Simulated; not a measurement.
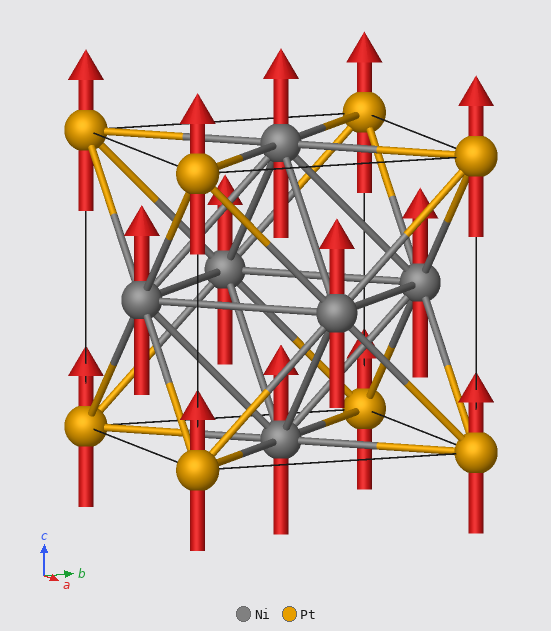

We look at a ball-and-stick model of the crystal slightly off an axis. The wireframe shows the simulation cell. Arrows are the site magnetic moments above 0.25 μB; longer means larger, and red and blue are up and down (without spin-orbit coupling the axis itself is arbitrary).

This is the state reached for Ni3Pt. Setup: DFT PBE, scalar-relativistic, plane waves, PAW; plane-wave cutoff 420 eV, k-grid 12×12×12, Gaussian smearing of 0.1 eV, collinear spins.

What is the magnetic arrangement?

Answer. Ferromagnetic (within this cell). Site moments: 3 Ni +0.8 μB and 1 Pt +0.4 μB. The net spin moment of the whole cell is 2.7 μB.

The model was built from a structure listed in the Materials Project. The cell was then strained or its atoms displaced on purpose. It was the input of a calculation with the program.

At this level of theory the cell isn't at rest (stretched, at -16 GPa), so its distances can differ from those at equilibrium, the more so the softer the solid, and its magnetic state may change on relaxation.

Cost: the PBE single point behind this (4 atoms in its input) took 50 s (wall time) on one thread (processor not recorded). Command: `dft run input.yaml --threads 1 --pin off --max-ram 2560MiB --backend cpu --events-out ev --progress --plain --runs-dir out`. The program was a development build.
